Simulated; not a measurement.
A structure file:

```
CELL_PARAMETERS angstrom
2.84228 0.00000 0.00000
0.00000 2.84228 0.00000
0.00000 0.00000 3.26449
ATOMIC_POSITIONS crystal
Ti 0.50000 0.50000 0.50000
Rh 0.00000 0.00000 0.00000
```

Question: Characterise the structure given above.

Answer: The stoichiometry is TiRh. Symmetry: P4/mmm (No. 123), primitive tetragonal lattice. Content of the cell: 1 Ti, 1 Rh (Z = 1). Each Ti atom is coordinated by eight Rh and four Ti (2.59 Å to Rh, 2.84 Å to Ti). Rh bonds to eight Ti and four Rh (2.59 Å to Ti, 2.84 Å to Rh). Not all metal-metal contacts are counted. The bonds build a three-dimensional framework.

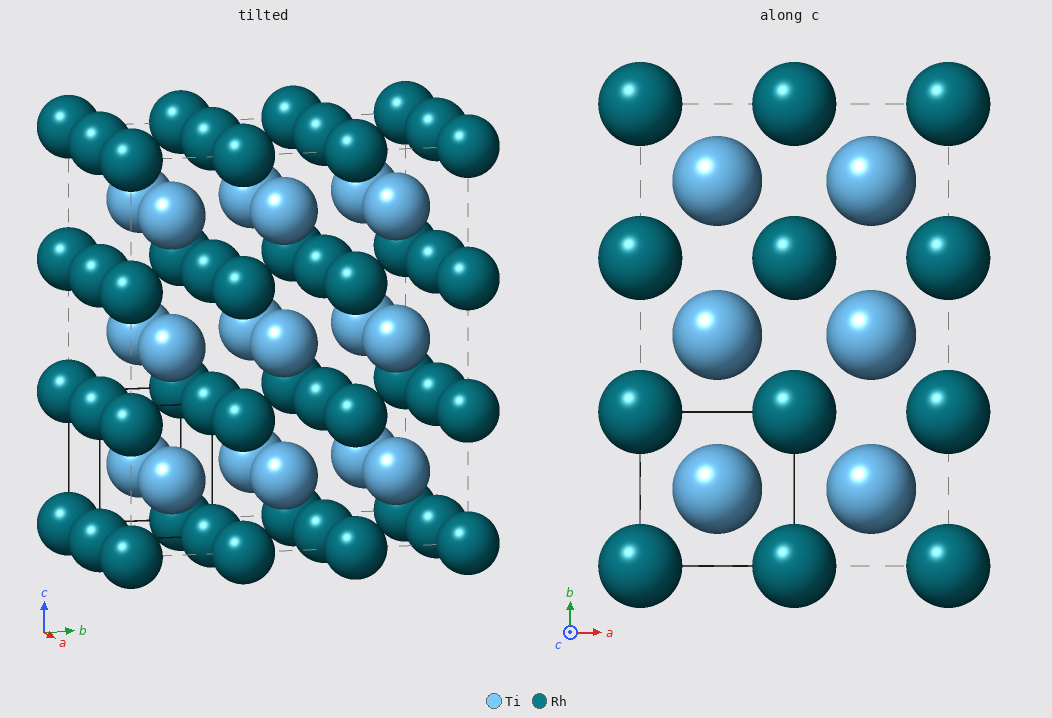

We look at a spheres-only model of the crystal slightly off an axis and along the c axis. Shown are 2×3×3 repeats of the conventional unit cell, one of them outlined in solid lines.

Starting structure: a structure as deposited in the Crystallography Open Database. The cell was then strained or its atoms displaced on purpose. It was relaxed at fixed volume with DFT PBE, scalar-relativistic, plane waves, PAW.

At this level of theory the cell isn't at rest (compressed, at 32 GPa), so its distances can differ from those at equilibrium, the more so the softer the solid.

The PBE fixed-volume relaxation behind this (2 atoms in its input) took 19 s of wall time on one thread of Intel Xeon Platinum 8488C (Sapphire Rapids). Launch command: `dft run input.yaml --threads 1 --pin off --max-ram 2560MiB --backend cpu --events-out ev --progress --plain --runs-dir out`. The host was shared, and the program was a development build.
